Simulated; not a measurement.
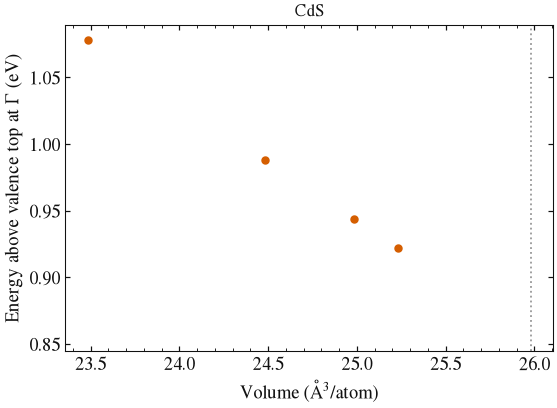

Lowest conduction level at Γ, counted from the valence-band top at Γ. One run is left out (dotted line).

System: wurtzite CdS, space group P6_3mc, 4 atoms in the cell. The cell is scaled at fixed shape and fractional positions. At 24.98 Å³/atom, a = 4.135 Å, c = 6.749 Å (hexagonal axes). Level of theory: LDA, all-electron LAPW, no spin polarisation, no spin-orbit coupling, 8×8×4 k mesh.

| volume | Γ (eV) | pressure (GPa) |
| --- | --- | --- |
| 23.48 Å³/atom | 1.08 | 1.2 |
| 24.48 Å³/atom | 0.99 | −1.5 |
| 24.98 Å³/atom | 0.94 | −2.7 |
| 25.23 Å³/atom | 0.92 | −3.2 |

Estimate the values at 25.98 Å³/atom.

A fit through the other points against the logarithm of the volume gives 0.86 eV at Γ (a straight line). The run itself gives 0.86 eV, within 0.01 eV of the estimate.

What is the deformation potential dE/d ln V?

A straight line against ln V has a slope of −2.2 eV at Γ.

LDA, GGA and most meta-GGA functionals understate gaps.

Run times: 5 timed runs behind this (inputs of 4 atoms) needed 74 s to 2.3 min of wall time each (median 75 s), on one thread of Arm Neoverse V1. The hosts were shared, so the times are rough. The program was a development build.
